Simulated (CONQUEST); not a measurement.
**Energy of Au along an even scaling of the cell**

System: Au (Fm-3m, 2 atoms in the cell).
Method: Kohn-Sham DFT of a periodic cell, PBEsol, PseudoDojo NC PBEsol, no spin polarisation (CONQUEST 1.3).

The 7 runs differ only in the geometry, by an even scaling of the cell at fixed fractional positions. The structure derives from an entry of the Crystallography Open Database.

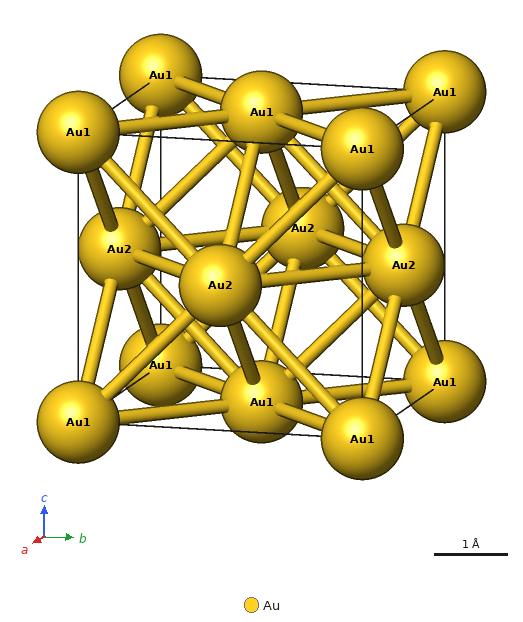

Figure 1. The structure of run 4 (ball-and-stick view of the cell 2 times as large as that of the calculation, set on its symmetry axes, seen slightly off an axis; atoms are numbered from 1 in the order of the input).

**Input of run 4**
```
IO.Title Au
IO.Coordinates coords.dat
IO.FractionalAtomicCoords T
IO.Iprint 2
IO.Iprint_init 1
General.NumberOfSpecies 1
General.PseudopotentialType hamann
AtomMove.TypeOfRun static
AtomMove.FullStress T
Grid.PointsAlongX 32
Grid.PointsAlongY 32
Grid.PointsAlongZ 40
DM.SolutionMethod diagon
Diag.MPMesh T
Diag.GammaCentred T
Diag.MPMeshX 9
Diag.MPMeshY 9
Diag.MPMeshZ 7
Diag.kT 0.00183747
minE.SCTolerance 1e-6
SC.MaxIters 100
IO.AtomChargeOutput T
%block ChemicalSpeciesLabel
1 196.970 Au
%endblock
```

Command:
```bash
OMP_NUM_THREADS=1 Conquest
```

Lattice vectors (Å) and fractional positions of run 4:
```
   2.877925    0.000000    0.000000
   0.000000    2.877925    0.000000
   0.000000    0.000000    4.070000
Au  0.000000  0.000000  0.000000
Au  0.500000  0.500000  0.500000
```

Run 3 has the same physical settings and fractional positions; its lattice vectors (Å) are:
```
   2.858609    0.000000    0.000000
   0.000000    2.858609    0.000000
   0.000000    0.000000    4.042684
```

**Results, with one run withheld**

| run | volume per atom (Å³) | free energy per atom, from the lowest run given (meV) | pressure (GPa) |
| --- | --- | --- | --- |
| 1 | 15.843 | 57.15 | 16.37 |
| 2 | 16.181 | 27.94 | 11.24 |
| 3 | 16.518 | ? | ? |
| 4 | 16.855 | 1.86 | 2.57 |
| 5 | 17.192 | 0.00 | −0.93 |
| 6 | 17.529 | 5.51 | −4.19 |
| 7 | 17.866 | 17.35 | −6.76 |

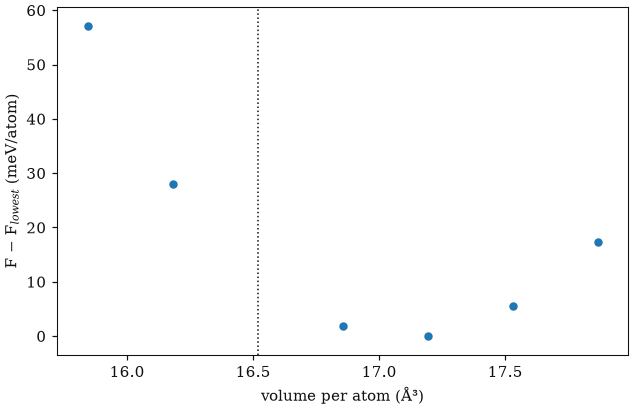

Figure 2. Free energy per atom of the runs given; the dotted line marks run 3.

What should run 3 give?

A cubic polynomial in V^(−2/3) (the Birch–Murnaghan form), fitted to the 6 runs given, misses them by at most 0.54 meV per atom. With x = V^(−2/3) − 0.15193 Å⁻², it reads F = 0.90097 + 2038.5 x + 9.2654e+05 x² + 7.9932e+06 x³ (meV per atom). At run 3 it gives 10.27 meV per atom, and the run itself gives 10.61. The slope of the fit gives a pressure −dF/dV of 6.31 GPa there, and the run prints 5.86 GPa. The two needn't agree exactly: the fit is approximate, and the printed stress carries an error of its own. The fit has its minimum at 17.074 Å³ per atom, where V d²F/dV² gives 171 GPa: the bulk modulus at this level, since symmetry fixes the shape and the positions.

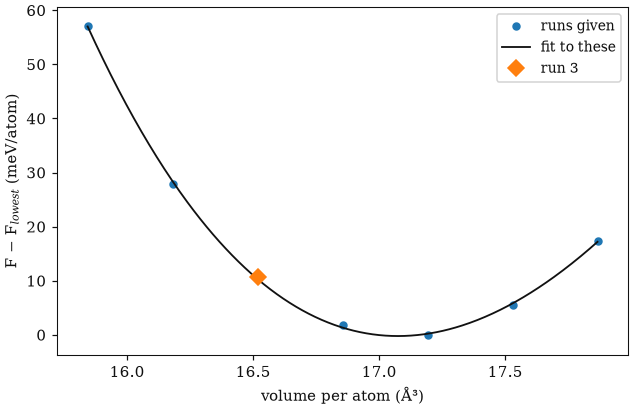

Figure 3. The fit and the withheld run.

**Some lines of the output (run 3)**
```
[...]
      Using Fermi-Dirac smearing
          Free Energy (E-TS)               :      -294.850443667690001 Ha
          DFT Total Energy                 :      -294.793729193478555 Ha
          Free Energy (E-TS)               :      -294.822755424367188 Ha
          DFT Total Energy                 :      -294.822176857298587 Ha
          Free Energy (E-TS)               :      -294.822503174119788 Ha
          DFT Total Energy                 :      -294.822213430968873 Ha
          Free Energy (E-TS)               :      -294.822443153714005 Ha
          DFT Total Energy                 :      -294.822219137646016 Ha
          Free Energy (E-TS)               :      -294.822443004427384 Ha
          DFT Total Energy                 :      -294.822218999466315 Ha
      | Free Energy as E-TS      =      -294.822443004427384 Ha
      |* DFT total energy        =      -294.822218999466315 Ha
    force: Average pressure:      5.85607068 GPa
```

Notes: Spin–orbit coupling is left out, which matters for Au. With a small basis of atomic orbitals these values can differ much from converged plane-wave results.

Cost: 7 timed runs behind this (PBEsol equation of state) took 40 to 63 s of wall time each (median 55 s), on one thread of Intel Xeon Platinum 8375C (Ice Lake). The hosts were shared, so the times are rough.
